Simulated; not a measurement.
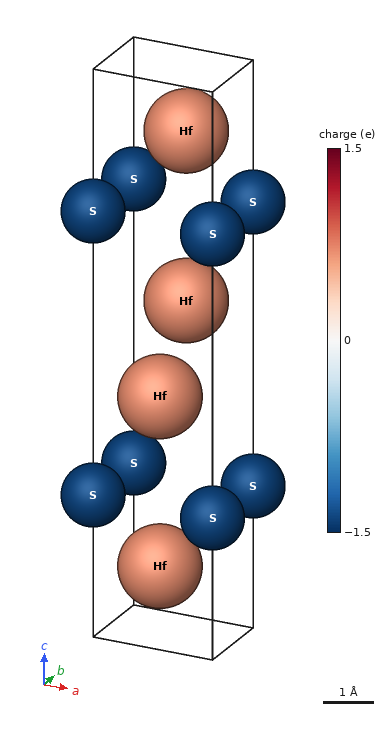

Crystal structure, spheres-only style, seen slightly off an axis. The wireframe shows the simulation cell. The atoms of this Hf2S cell are coloured by their Bader charge.

Calculation details: unnamed code, DFT PBE, scalar-relativistic, plane waves, PAW; a basis cut at 420 eV, a 12×12×4 grid in reciprocal space, Gaussian smearing of 0.1 eV, no spin polarisation.

Summarise the charge transfer.

Answer. Most positive: Hf; most negative: S. Charges: about Hf +0.7 e; S -1.4 e.

Provenance: a structure listed in the Materials Project. Earlier steps of the study may have refined or changed the cell and positions. A calculation with the program used it as input.

The PBE single point behind this (6 atoms in its input) took 2.5 min on one thread of Intel Xeon Platinum 8259CL (Skylake/Cascade Lake), with a peak memory of 0.91 GiB. The host was shared with other jobs. The program was a development build.
